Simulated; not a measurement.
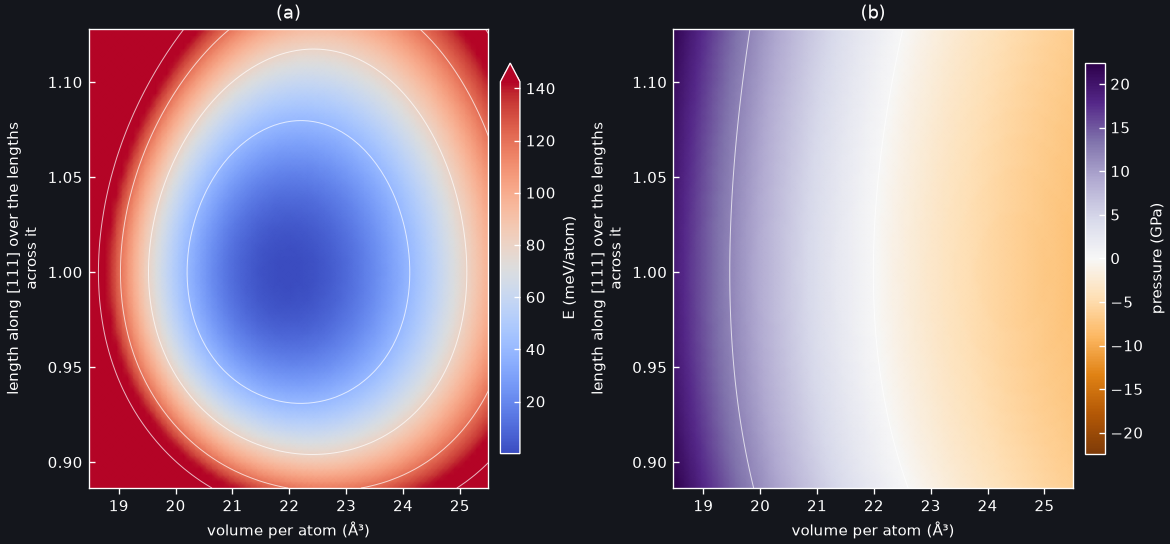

GaAs (F-43m, No. 216; 2 atoms in the cell). The energy is mapped over volume and the cell's shape. First axis: volume per atom. Second axis: length along [111] over the lengths across it, relative to the cubic cell. Nothing is relaxed (fractional coordinates fixed). The grid has 7 × 7 points. Points are written as (first, second). Energies: meV/atom, counted from the lowest grid point. The band gap closes in part of the range. All numbers below come from an electronic-structure code, DFT LDA, scalar-relativistic, plane waves, PAW. Settings: cutoff 420 eV, k-mesh 12×12×12, gaussian smearing 0.05 eV, no spin polarisation.

Panel (a) is the energy and panel (b) the computed pressure on the same grid.

The picture shows a smooth colour map with a few white contour lines, one colour for all values above the top of the scale. Between grid points the surface is interpolated.

Question: How does the pressure vary over the map, and what is it at the lowest grid point?

Answer: It runs from −7.7 GPa at (25.50 Å³, 1.000) to 22.4 GPa at (18.47 Å³, 0.886). At the lowest grid point, (21.98 Å³, 1.000), it is 0.0 GPa. The pressure is minus the slope of the energy with volume, so it vanishes at the true minimum, which need not be a grid point.

| second ↓, first → | 18.47 | 19.64 | 20.81 | 21.98 | 23.16 | 24.33 | 25.50 |
| --- | --- | --- | --- | --- | --- | --- | --- |
| 1.128 | 21.9 | 13.1 | 6.6 | 1.8 | −1.9 | −4.6 | −6.6 |
| 1.084 | 20.5 | 11.9 | 5.5 | 0.8 | −2.7 | −5.3 | −7.2 |
| 1.041 | 19.6 | 11.2 | 4.9 | 0.2 | −3.2 | −5.7 | −7.6 |
| 1.000 | 19.3 | 10.9 | 4.6 | 0.0 | −3.4 | −5.9 | −7.7 |
| 0.961 | 19.7 | 11.2 | 4.9 | 0.2 | −3.2 | −5.7 | −7.6 |
| 0.923 | 20.7 | 12.0 | 5.6 | 0.9 | −2.6 | −5.2 | −7.1 |
| 0.886 | 22.4 | 13.5 | 7.0 | 2.1 | −1.6 | −4.3 | −6.3 |

PAW datasets: the set soft_1.

The run behind this (2 atoms in its input) needed 23 min of wall time on one thread of Arm Neoverse N1. Launch command: `dft run input.yaml --threads 1 --pin off --max-ram 2048MiB --backend cpu --events-out ev --progress --plain --runs-dir out`. The host was shared, so the time is rough. The program was a development build.
